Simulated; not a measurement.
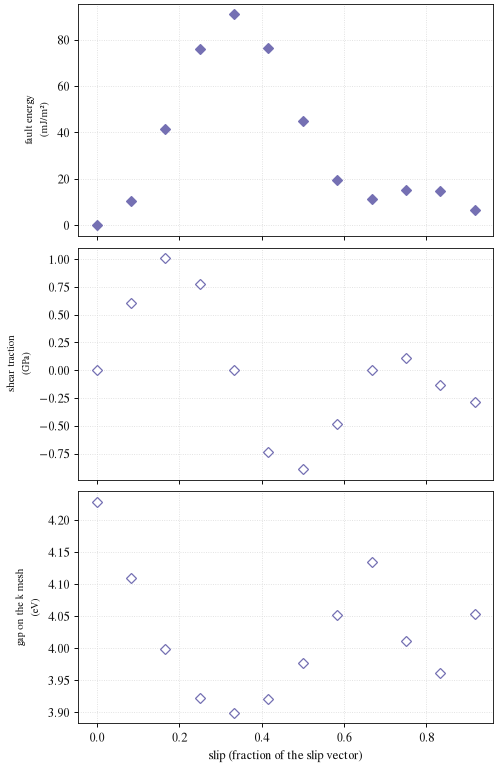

How it was computed, with an electronic-structure code: rigid slide of a crystal across a plane by tilting cell vector c, one fault a cell, unrelaxed, by plane-wave density functional theory with PAW datasets, free energies less that of the undisturbed cell; scalar-relativistic. Level: PBE with D3(BJ), no spin polarisation.

- wave cutoff: 420 eV
- k mesh: 10×10×2
- occupations: Gaussian
- smearing width: 0.05 eV
- k shift: (0, 0, 0) (mesh steps)
- start: relaxed
- height of the cut: 0 (fraction of cell vector c)
- slip vector: (1, 1) (multiples of cell vectors a and b)

Structure:
```yaml
crystal:
  lattice:
    - [-2.50644, 0.00000, 0.00000]
    - [-1.25322, -2.17064, 0.00000]
    - [0.00000, 0.00000, 13.23369]
  atoms:
    - { symbol: B, position: [0.33333, 0.33333, 0.87500] }
    - { symbol: B, position: [0.33333, 0.33333, 0.37500] }
    - { symbol: B, position: [0.66667, 0.66667, 0.12500] }
    - { symbol: B, position: [0.66667, 0.66667, 0.62500] }
    - { symbol: N, position: [0.33333, 0.33333, 0.12500] }
    - { symbol: N, position: [0.33333, 0.33333, 0.62500] }
    - { symbol: N, position: [0.66667, 0.66667, 0.87500] }
    - { symbol: N, position: [0.66667, 0.66667, 0.37500] }
```

Figure. Fault energy, shear traction and gap on the k mesh against slip for BN, space group P6_3/mmc (No. 194).

The highest fault energy among the points, a lower bound to the barrier to rigid slip along this vector, is 91 mJ/m² at slip 0.333; a local minimum of 11.1 mJ/m² at slip 0.667 lies on this line, which needn't make it a metastable fault. The shear traction goes from 0.00 GPa at slip 0.0000 to −0.29 GPa at 0.9167, not monotonically, with a high of 1.01 GPa at 0.1667 and a low of −0.89 GPa at 0.5000. The gap on the k mesh stays open and runs from 4.228 eV at slip 0.0000 to 4.053 eV at 0.9167, with its least value, 3.899 eV, at 0.3333. The spacing at cut is 3.31 Å.

Run times: 12 of the runs behind this (PBE+D3(BJ) single point; inputs of 8 atoms) took 1.8 to 3.8 s of wall time each (median 2.7 s), on 2 threads of Arm Neoverse V1. Launch command: `dft run input.yaml --threads 2 --pin off --max-ram 5120MiB --backend cpu --events-out ev --progress --plain --runs-dir out`. The hosts were shared, and the program was a development build.
